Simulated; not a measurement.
**Tl₂O: geometry relaxation (part 1 of 2)**

- system: Tl₂O (R-3m, 6 atoms in the cell)
- method: DFT PBE+D3(BJ), scalar-relativistic, plane waves, PAW, no spin polarisation

The structure derives from an entry of the Crystallography Open Database.

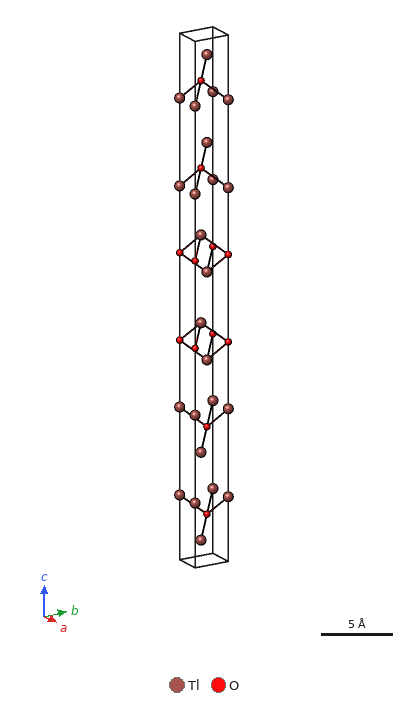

**Figure 1.** The input geometry (ball-and-stick view of the cell 3 times as large as that of the calculation, set on its symmetry axes, seen slightly off an axis). An atom can appear more than once, as a periodic image.

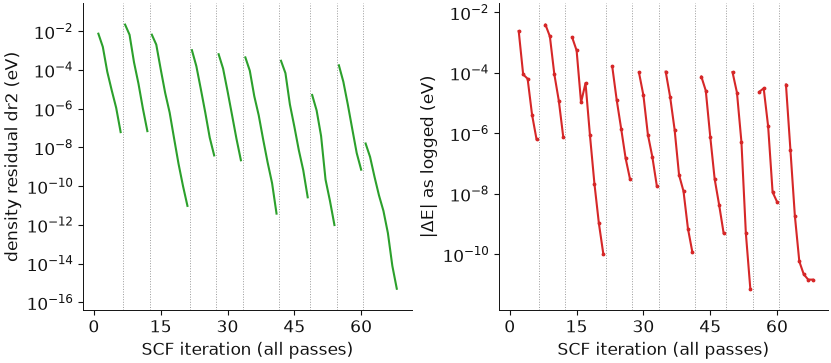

**Figure 2.** Convergence of the self-consistent field: density residual dr2 and size of the energy change against the SCF iteration. The dotted lines part the SCF passes of the relaxation: geometry steps, rejected trials and re-solves on a re-selected basis. The 10 passes take 6 to 9 iterations each, 68 in all.

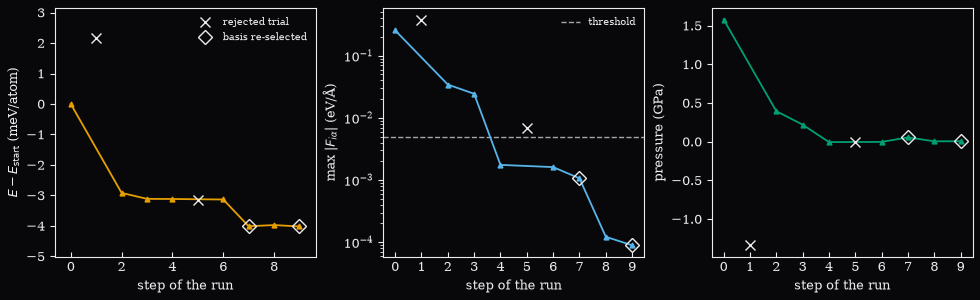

**Figure 3.** Progress of the relaxation, step by step (the first geometry is step 0 here and step 1 in the log).

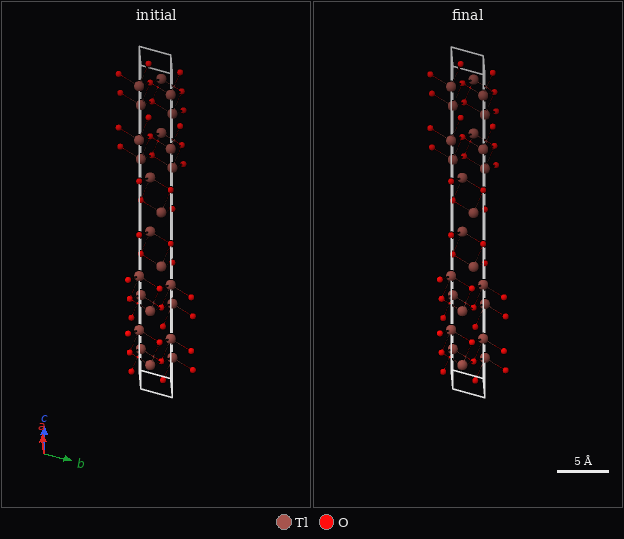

**Figure 4.** Before (left) and after (right) the relaxation, at one scale (ball-and-stick view of the cell 3 times as large as that of the calculation, set on its symmetry axes, with bonded neighbours outside it, seen at an oblique angle). The energy falls by 4.0 meV per atom in 7 geometry steps. Largest force component: 0.26 eV/Å at the start, under 0.0001 eV/Å at the end. Pressure: 1.58 GPa at the start and 0.01 GPa at the end. The line search rejected the trial steps at points 1, 5 (counted from 0) and went back. 1 further SCF at an unchanged geometry re-selected the plane-wave basis for the new cell. The largest moves relative to the cell, 0.013 Å, are those of O5 and O6. Largest moves by element: O 0.013 Å, Tl 0.009 Å. Cell: a = b 3.516 → 3.570 Å (+1.5 %), c 37.840 → 37.734 Å (−0.3 %). Volume +2.8 %. Among the contacts that change: Tl3–O5 2.517 → 2.553 Å, Tl1–O6 2.540 → 2.559 Å. The space group stays R-3m (No. 166). The energy change given includes the shifts at the re-selections in mid-walk, which come without any move. A last SCF at the same geometry on a re-selected plane-wave basis shifts the energy by next to nothing (0.0 meV per atom). (Atoms are counted from 1 in the order of the input.)

The input that produced these results follows, with the program's output.

Input file
```yaml
crystal:
  lattice:
    - [1.7579988483, 1.0149811083, 12.61333]
    - [-1.7579988483, 1.0149811083, 12.61333]
    - [0.0, -2.0299622165, 12.61333]
  atoms:
    - { symbol: Tl, position: [0.29, 0.29, 0.29] }
    - { symbol: Tl, position: [0.71, 0.71, 0.71] }
    - { symbol: Tl, position: [0.123, 0.123, 0.123] }
    - { symbol: Tl, position: [0.877, 0.877, 0.877] }
    - { symbol: O, position: [0.417, 0.417, 0.417] }
    - { symbol: O, position: [0.583, 0.583, 0.583] }
basis:
  ecutwfc: 420
kpoints:
  mp_grid: { grid: [12, 12, 12] }
hamiltonian:
  xc: pbe
  dispersion: d3bj
scf:
  occupations: { method: gaussian, width: 0.02 }
output:
  forces: true
  stress: true
  eigenvalues: true
relax:
  adjacent_minimum: "off"
  f_tol: 0.005
  max_steps: 80
  cell: { stress_tol: 0.05 }
```

Launched with:
```bash
dft run input.yaml --threads 1 --pin off --max-ram 2560MiB --backend cpu --events-out ev --progress --plain --runs-dir out
```

Output
```
basis.fft_grid_basis auto: the FFT boxes are laid along the combinations [[1, 0, -1], [0, 1, -1], [0, 0, 1]] of the cell's own vectors, 3.516, 3.516 and 12.776 Å long. The dense box has 24×24×90 points. Along the cell's own vectors, as sized, it would have 90×90×90, 14.06 times as many. Of the 12 symmetry operations that the crystal satisfies within crystal.symmetry.tolerance (time reversal apart; of a slab, those that keep its plane) the dense box along the cell's own vectors carries 12, and the one as laid loses 8 of those. basis.fft_grid_basis: typed keeps the cell's own vectors: state it where this run's energies or levels are differenced outside the engine with another run's, or held beside a run that keeps those vectors.
Engine: dft, aarch64-unknown-linux-gnu
Pseudopotentials: kind: paw
Pseudopotential: Tl, paw, valence charge 13, recommended cutoff 420 eV (normal), Tl.paw
Pseudopotential: O, paw, valence charge 6, recommended cutoff 420 eV (normal), O.paw
Functional definition: PBE
  parameter kappa = 0.804
  parameter beta = 0.06672455060314922
  exchange = pbe_x(kappa = kappa, mu = beta*pi^2/3)
  correlation = pbe_c(beta = beta)
Crystal: 6 atoms, lattice volume = 135.038 Å³
Basis set: ecut = 420 eV, 2641 PW (Γ), FFT grids on a1−a3, a2−a3, a3, exchange–correlation on 48×48×180 points (8 copies of the dense FFT grid, shifted against one another)
Bands: 39, of which v1, the nominal top of the filled ones, is band 32 counted from 1 (31 counted from 0)
Symmetry: 12 space group operations
Space group: R-3m (ITA 166), of the structure as read, at distance tolerance 5.1e-5 Å
k-points: 189 of 1728
Non-local potential: Tl, projectors of the file, l = 0: 2, l = 1: 2, l = 2: 2, l = 3: 1
Non-local potential: O, projectors of the file, l = 0: 2, l = 1: 2, l = 2: 1
PAW form: soft (Blöchl's): semilocal exchange-correlation on the pseudo side does not see the compensation charge
PAW one-centre angular grid: Tl, 590 points (default); XC on 64 Gauss nodes
PAW one-centre angular grid: O, 110 points (default); XC on 64 Gauss nodes
Initial density: superposition of atomic densities (neutral atoms: chi_scale 0, normalization atom), corrected by the library's trained network
Initial wavefunctions: pseudopotential atomic-orbital guess
Functional: x = pbe(κ = 0.804, μ = 0.2195149727645171), c = pbe(β = 0.06672455060314922)
SCF iter   1: F=—  HF=-46911.302086 eV  |F-HF|=—  |Δ(HF+E_count)|=         —  Δρ=2.22e-3  dr2=7.54e-3  ethr=1.77e-3  ⟨swp⟩=6.2  Hψ=27828  notcnv=0
preconditioner: auto → Resta (q_TF=auto, 2.409 Å⁻¹)  ε∞=5.1  [insulator: Δε(μ)=0.484 eV  Ē_g=12.661 eV  σ=0.020 eV  W_gap=1.00  n_scr=38 (ndim 8)  ℏωp=25.6 eV  f_vac=0.009  D(μ)=0.00/eV (n_scr^D=0)  ε∞_Penn≈5.1]
SCF iter   2: F=—  HF=-46911.304510 eV  |F-HF|=—  |Δ(HF+E_count)|=   2.42e-3  Δρ=1.04e-3  dr2=1.57e-3  ethr=1.18e-5  ⟨swp⟩=2.0  Hψ=15587  notcnv=0  defer=347
SCF iter   3: F=—  HF=-46911.304598 eV  |F-HF|=—  |Δ(HF+E_count)|=   8.87e-5  Δρ=1.97e-4  dr2=8.10e-5  ethr=2.45e-6  ⟨swp⟩=2.0  Hψ=9099  notcnv=0  defer=347
SCF iter   4: F=—  HF=-46911.304662 eV  |F-HF|=—  |Δ(HF+E_count)|=   6.40e-5  Δρ=6.88e-5  dr2=8.90e-6  ethr=1.27e-7  ⟨swp⟩=2.1  Hψ=11863  notcnv=0  defer=347
SCF iter   5: F=—  HF=-46911.304666 eV  |F-HF|=—  |Δ(HF+E_count)|=   4.10e-6  Δρ=2.05e-5  dr2=1.11e-6  ethr=1.39e-8  ⟨swp⟩=3.0  Hψ=13022  notcnv=0  defer=347
SCF iter   6: F=-46911.304667 eV  HF=-46911.304667 eV  |F-HF|=6.42e-9  |Δ(HF+E_count)|=   6.41e-7  Δρ=5.26e-6  dr2=6.21e-8  ethr=1.56e-10  ⟨swp⟩=7.2  Hψ=35034  notcnv=0
SCF 1 converged in 6 iterations: F = -46911.304667 eV  dr2 = 6.21e-8
  greatest PAW one-centre occupation: 0.966 electrons in one spin orbital (limit 2), on the Tl atom at site 3 (counted from 0), in its partial waves of l = 2
relax step   1: F+E_penalty+E_count = -46911.30466696 eV  Δ(F+E_penalty+E_count) = +0.000e0 eV  max|allowed force component| = 2.568e-1 eV/Å  Δτ_max = 0.0000 Å  P = +1.579 GPa  Ω = 135.038 Å³  (6 SCF iters, dr2 threshold 1.00e-7 eV, accepted)
Crystal: 6 atoms, lattice volume = 139.738 Å³
Basis set: ecut = 420 eV, 2683 PW (Γ), FFT grids on a1−a3, a2−a3, a3, exchange–correlation on 48×48×180 points (8 copies of the dense FFT grid, shifted against one another)
Initial density: handed on by an earlier stage of this run
Initial wavefunctions: those handed on with the density
iter 1 solved again at ethr=3.41e-5 eV; its pass at ethr=3.10e-3 eV (dr2=2.19e-2 eV) is discarded
SCF iter   1: F=—  HF=-46911.297178 eV  |F-HF|=—  |Δ(HF+E_count)|=         —  Δρ=2.88e-3  dr2=2.22e-2  ethr=3.41e-5  ⟨swp⟩=2.4  Hψ=35739  notcnv=0
preconditioner: auto → Resta (q_TF=auto, 2.395 Å⁻¹)  ε∞=5.1  [insulator: Δε(μ)=0.406 eV  Ē_g=12.445 eV  σ=0.020 eV  W_gap=1.00  n_scr=38 (ndim 8)  ℏωp=25.1 eV  f_vac=0.005  D(μ)=0.00/eV (n_scr^D=0)  ε∞_Penn≈5.1]
SCF iter   2: F=—  HF=-46911.293236 eV  |F-HF|=—  |Δ(HF+E_count)|=   3.94e-3  Δρ=1.67e-3  dr2=6.63e-3  ethr=3.41e-5  ⟨swp⟩=2.1  Hψ=8500  notcnv=0
SCF iter   3: F=—  HF=-46911.291636 eV  |F-HF|=—  |Δ(HF+E_count)|=   1.60e-3  Δρ=3.51e-4  dr2=2.51e-4  ethr=1.04e-5  ⟨swp⟩=2.1  Hψ=10212  notcnv=0
SCF iter   4: F=—  HF=-46911.291726 eV  |F-HF|=—  |Δ(HF+E_count)|=   8.95e-5  Δρ=1.07e-4  dr2=1.99e-5  ethr=3.93e-7  ⟨swp⟩=3.0  Hψ=13824  notcnv=0
SCF iter   5: F=—  HF=-46911.291738 eV  |F-HF|=—  |Δ(HF+E_count)|=   1.21e-5  Δρ=2.28e-5  dr2=1.01e-6  ethr=3.10e-8  ⟨swp⟩=3.0  Hψ=13739  notcnv=0
SCF iter   6: F=-46911.291739 eV  HF=-46911.291739 eV  |F-HF|=1.35e-8  |Δ(HF+E_count)|=   7.65e-7  Δρ=7.32e-6  dr2=6.99e-8  ethr=9.37e-10  ⟨swp⟩=5.7  Hψ=31292  notcnv=0
SCF 2 converged in 6 iterations: F = -46911.291739 eV  dr2 = 6.99e-8
relax step   2: F+E_penalty+E_count = -46911.29173880 eV  Δ(F+E_penalty+E_count) = +1.293e-2 eV  max|allowed force component| = 3.835e-1 eV/Å  Δτ_max = 0.0476 Å  P = -1.339 GPa  Ω = 139.738 Å³  energy of the carried Pulay correction = -5.985e-3 eV  (6 SCF iters, dr2 threshold 6.00e-7 eV, rejected (line search))
Crystal: 6 atoms, lattice volume = 137.481 Å³
Basis set: ecut = 420 eV, 2659 PW (Γ), FFT grids on a1−a3, a2−a3, a3, exchange–correlation on 48×48×180 points (8 copies of the dense FFT grid, shifted against one another)
iter 1 solved again at ethr=1.01e-5 eV; its pass at ethr=3.10e-3 eV (dr2=6.44e-3 eV) is discarded
SCF iter   1: F=—  HF=-46911.324156 eV  |F-HF|=—  |Δ(HF+E_count)|=         —  Δρ=2.29e-3  dr2=6.70e-3  ethr=1.01e-5  ⟨swp⟩=2.4  Hψ=40486  notcnv=0
preconditioner: auto → Resta (q_TF=auto, 2.402 Å⁻¹)  ε∞=5.1  [insulator: Δε(μ)=0.437 eV  Ē_g=12.581 eV  σ=0.020 eV  W_gap=1.00  n_scr=38 (ndim 8)  ℏωp=25.3 eV  f_vac=0.007  D(μ)=0.00/eV (n_scr^D=0)  ε∞_Penn≈5.1]
SCF iter   2: F=—  HF=-46911.322662 eV  |F-HF|=—  |Δ(HF+E_count)|=   1.49e-3  Δρ=1.22e-3  dr2=2.06e-3  ethr=1.01e-5  ⟨swp⟩=1.7  Hψ=11039  notcnv=0
SCF iter   3: F=—  HF=-46911.322110 eV  |F-HF|=—  |Δ(HF+E_count)|=   5.51e-4  Δρ=2.39e-4  dr2=1.09e-4  ethr=3.22e-6  ⟨swp⟩=2.9  Hψ=13360  notcnv=0
SCF iter   4: F=—  HF=-46911.322121 eV  |F-HF|=—  |Δ(HF+E_count)|=   1.05e-5  Δρ=5.99e-5  dr2=6.54e-6  ethr=1.71e-7  ⟨swp⟩=2.9  Hψ=14046  notcnv=0
SCF iter   5: F=—  HF=-46911.322167 eV  |F-HF|=—  |Δ(HF+E_count)|=   4.61e-5  Δρ=1.68e-5  dr2=6.40e-7  ethr=1.02e-8  ⟨swp⟩=3.0  Hψ=13464  notcnv=0
SCF iter   6: F=—  HF=-46911.322168 eV  |F-HF|=—  |Δ(HF+E_count)|=   8.51e-7  Δρ=4.47e-6  dr2=2.93e-8  ethr=1.00e-9  ⟨swp⟩=2.1  Hψ=13123  notcnv=0
SCF iter   7: F=—  HF=-46911.322168 eV  |F-HF|=—  |Δ(HF+E_count)|=   2.17e-8  Δρ=9.25e-7  dr2=1.42e-9  ethr=4.58e-11  ⟨swp⟩=2.0  Hψ=13041  notcnv=0
SCF iter   8: F=—  HF=-46911.322168 eV  |F-HF|=—  |Δ(HF+E_count)|=   1.06e-9  Δρ=2.49e-7  dr2=1.02e-10  ethr=2.22e-12  ⟨swp⟩=2.0  Hψ=13041  notcnv=0
SCF iter   9: F=-46911.322168 eV  HF=-46911.322168 eV  |F-HF|=7.28e-12  |Δ(HF+E_count)|=  1.02e-10  Δρ=7.80e-8  dr2=9.58e-12  ethr=1.00e-12  ⟨swp⟩=4.3  Hψ=22919  notcnv=0
SCF 3 converged in 9 iterations: F = -46911.322168 eV  dr2 = 9.58e-12
relax step   3: F+E_penalty+E_count = -46911.32216784 eV  Δ(F+E_penalty+E_count) = -1.750e-2 eV  max|allowed force component| = 3.441e-2 eV/Å  Δτ_max = 0.0106 Å  P = +0.395 GPa  Ω = 137.481 Å³  energy of the carried Pulay correction = -3.136e-3 eV  (9 SCF iters, accepted)
Crystal: 6 atoms, lattice volume = 138.065 Å³
iter 1 solved again at ethr=1.75e-6 eV; its pass at ethr=3.10e-3 eV (dr2=1.12e-3 eV) is discarded
SCF iter   1: F=—  HF=-46911.323497 eV  |F-HF|=—  |Δ(HF+E_count)|=         —  Δρ=4.66e-4  dr2=1.06e-3  ethr=1.75e-6  ⟨swp⟩=2.4  Hψ=34945  notcnv=0
preconditioner: auto → Resta (q_TF=auto, 2.400 Å⁻¹)  ε∞=5.1  [insulator: Δε(μ)=0.436 eV  Ē_g=12.552 eV  σ=0.020 eV  W_gap=1.00  n_scr=38 (ndim 8)  ℏωp=25.3 eV  f_vac=0.007  D(μ)=0.00/eV (n_scr^D=0)  ε∞_Penn≈5.1]
SCF iter   2: F=—  HF=-46911.323334 eV  |F-HF|=—  |Δ(HF+E_count)|=   1.63e-4  Δρ=1.78e-4  dr2=1.58e-4  ethr=1.66e-6  ⟨swp⟩=2.0  Hψ=8311  notcnv=0
SCF iter   3: F=—  HF=-46911.323346 eV  |F-HF|=—  |Δ(HF+E_count)|=   1.27e-5  Δρ=4.88e-5  dr2=1.05e-5  ethr=2.47e-7  ⟨swp⟩=2.0  Hψ=8268  notcnv=0
SCF iter   4: F=—  HF=-46911.323345 eV  |F-HF|=—  |Δ(HF+E_count)|=   1.44e-6  Δρ=2.00e-5  dr2=6.40e-7  ethr=1.65e-8  ⟨swp⟩=2.9  Hψ=13041  notcnv=0
iter 5 did not close the SCF: its close was put off for the readings that it lacked (scf_convergence_deferred on its scf_iter line)
SCF iter   5: F=-46911.323345 eV  HF=-46911.323345 eV  |F-HF|=2.24e-8  |Δ(HF+E_count)|=   1.51e-7  Δρ=4.53e-6  dr2=3.24e-8  ethr=9.99e-10  ⟨swp⟩=2.0  Hψ=12244  notcnv=0
SCF iter   6: F=-46911.323345 eV  HF=-46911.323345 eV  |F-HF|=1.32e-9  |Δ(HF+E_count)|=   3.03e-8  Δρ=1.66e-6  dr2=3.88e-9  ethr=5.06e-11  ⟨swp⟩=1.2  Hψ=21932  notcnv=0
SCF 4 converged in 6 iterations: F = -46911.323345 eV  dr2 = 3.88e-9
relax step   4: F+E_penalty+E_count = -46911.32334517 eV  Δ(F+E_penalty+E_count) = -1.177e-3 eV  max|allowed force component| = 2.442e-2 eV/Å  Δτ_max = 0.0017 Å  P = +0.220 GPa  Ω = 138.065 Å³  energy of the carried Pulay correction = -3.878e-3 eV  (6 SCF iters, dr2 threshold 6.00e-7 eV, accepted)
Crystal: 6 atoms, lattice volume = 138.625 Å³
Basis set: ecut = 420 eV, 2653 PW (Γ), FFT grids on a1−a3, a2−a3, a3, exchange–correlation on 48×48×180 points (8 copies of the dense FFT grid, shifted against one another)
iter 1 solved again at ethr=1.15e-6 eV; its pass at ethr=3.10e-3 eV (dr2=7.39e-4 eV) is discarded
SCF iter   1: F=—  HF=-46911.323458 eV  |F-HF|=—  |Δ(HF+E_count)|=         —  Δρ=3.69e-4  dr2=6.56e-4  ethr=1.15e-6  ⟨swp⟩=2.2  Hψ=34867  notcnv=0
preconditioner: auto → Resta (q_TF=auto, 2.399 Å⁻¹)  ε∞=5.1  [insulator: Δε(μ)=0.420 eV  Ē_g=12.529 eV  σ=0.020 eV  W_gap=1.00  n_scr=38 (ndim 8)  ℏωp=25.2 eV  f_vac=0.007  D(μ)=0.00/eV (n_scr^D=0)  ε∞_Penn≈5.1]
SCF iter   2: F=—  HF=-46911.323355 eV  |F-HF|=—  |Δ(HF+E_count)|=   1.03e-4  Δρ=1.69e-4  dr2=1.19e-4  ethr=1.03e-6  ⟨swp⟩=1.9  Hψ=8012  notcnv=0
SCF iter   3: F=—  HF=-46911.323373 eV  |F-HF|=—  |Δ(HF+E_count)|=   1.80e-5  Δρ=4.85e-5  dr2=8.14e-6  ethr=1.86e-7  ⟨swp⟩=2.0  Hψ=7966  notcnv=0
SCF iter   4: F=—  HF=-46911.323372 eV  |F-HF|=—  |Δ(HF+E_count)|=   9.16e-7  Δρ=1.71e-5  dr2=4.88e-7  ethr=1.27e-8  ⟨swp⟩=2.8  Hψ=12512  notcnv=0
iter 5 did not close the SCF: its close was put off for the readings that it lacked (scf_convergence_deferred on its scf_iter line)
SCF iter   5: F=-46911.323372 eV  HF=-46911.323372 eV  |F-HF|=1.03e-8  |Δ(HF+E_count)|=   1.67e-7  Δρ=4.14e-6  dr2=2.85e-8  ethr=7.62e-10  ⟨swp⟩=2.0  Hψ=12357  notcnv=0
SCF iter   6: F=-46911.323372 eV  HF=-46911.323372 eV  |F-HF|=1.76e-9  |Δ(HF+E_count)|=   1.87e-8  Δρ=1.27e-6  dr2=2.18e-9  ethr=4.45e-11  ⟨swp⟩=2.1  Hψ=22192  notcnv=0
the search or the solves at the SCF's close seem to have found levels that the self-consistency loop had missed (the run counts 1). By its estimate they hold under 1e-12 electrons; where the run keeps them, the occupations were computed again with them
SCF 5 converged in 6 iterations: F = -46911.323372 eV  dr2 = 2.18e-9
relax step   5: F+E_penalty+E_count = -46911.32337227 eV  Δ(F+E_penalty+E_count) = -2.710e-5 eV  max|allowed force component| = 1.753e-3 eV/Å  Δτ_max = 0.0031 Å  P = -0.005 GPa  Ω = 138.625 Å³  energy of the carried Pulay correction = -4.586e-3 eV  (6 SCF iters, dr2 threshold 1.83e-7 eV, accepted)
Crystal: 6 atoms, lattice volume = 138.514 Å³
iter 1 solved again at ethr=6.60e-7 eV; its pass at ethr=3.10e-3 eV (dr2=4.22e-4 eV) is discarded
SCF iter   1: F=—  HF=-46911.323585 eV  |F-HF|=—  |Δ(HF+E_count)|=         —  Δρ=5.86e-4  dr2=4.49e-4  ethr=6.60e-7  ⟨swp⟩=2.0  Hψ=33877  notcnv=0
preconditioner: auto → Resta (q_TF=auto, 2.399 Å⁻¹)  ε∞=5.1  [insulator: Δε(μ)=0.405 eV  Ē_g=12.527 eV  σ=0.020 eV  W_gap=1.00  n_scr=38 (ndim 8)  ℏωp=25.2 eV  f_vac=0.007  D(μ)=0.00/eV (n_scr^D=0)  ε∞_Penn≈5.1]
SCF iter   2: F=—  HF=-46911.323475 eV  |F-HF|=—  |Δ(HF+E_count)|=   1.10e-4  Δρ=2.61e-4  dr2=9.20e-5  ethr=6.60e-7  ⟨swp⟩=2.2  Hψ=9645  notcnv=0
SCF iter   3: F=—  HF=-46911.323491 eV  |F-HF|=—  |Δ(HF+E_count)|=   1.59e-5  Δρ=4.64e-5  dr2=4.50e-6  ethr=1.44e-7  ⟨swp⟩=2.0  Hψ=8863  notcnv=0
SCF iter   4: F=—  HF=-46911.323493 eV  |F-HF|=—  |Δ(HF+E_count)|=   1.34e-6  Δρ=1.53e-5  dr2=4.59e-7  ethr=7.03e-9  ⟨swp⟩=2.5  Hψ=13099  notcnv=0
SCF iter   5: F=—  HF=-46911.323493 eV  |F-HF|=—  |Δ(HF+E_count)|=   4.21e-8  Δρ=3.79e-6  dr2=2.56e-8  ethr=7.18e-10  ⟨swp⟩=2.9  Hψ=12659  notcnv=0
SCF iter   6: F=—  HF=-46911.323493 eV  |F-HF|=—  |Δ(HF+E_count)|=   1.22e-8  Δρ=1.05e-6  dr2=1.68e-9  ethr=4.00e-11  ⟨swp⟩=2.5  Hψ=13073  notcnv=0
SCF iter   7: F=—  HF=-46911.323493 eV  |F-HF|=—  |Δ(HF+E_count)|=  7.06e-10  Δρ=2.71e-7  dr2=1.43e-10  ethr=2.63e-12  ⟨swp⟩=3.0  Hψ=13041  notcnv=0
SCF iter   8: F=-46911.323493 eV  HF=-46911.323493 eV  |F-HF|=1.46e-11  |Δ(HF+E_count)|=  1.16e-10  Δρ=4.88e-8  dr2=3.82e-12  ethr=1.00e-12  ⟨swp⟩=4.2  Hψ=26403  notcnv=0
SCF 6 converged in 8 iterations: F = -46911.323493 eV  dr2 = 3.82e-12
relax step   6: F+E_penalty+E_count = -46911.32349276 eV  Δ(F+E_penalty+E_count) = -1.205e-4 eV  max|allowed force component| = 6.902e-3 eV/Å  Δτ_max = 0.0073 Å  P = +0.000 GPa  Ω = 138.514 Å³  energy of the carried Pulay correction = -4.446e-3 eV  (8 SCF iters, rejected (line search))
Crystal: 6 atoms, lattice volume = 138.560 Å³
iter 1 solved again at ethr=4.47e-7 eV; its pass at ethr=3.10e-3 eV (dr2=2.86e-4 eV) is discarded
```

Run time: the PBE+D3(BJ) cell relaxation behind this (6 atoms in its input) took 10 min of wall time on one thread of Arm Neoverse V1, with a peak memory of 0.84 GiB. The host was shared, so the time is rough. The program was a development build.
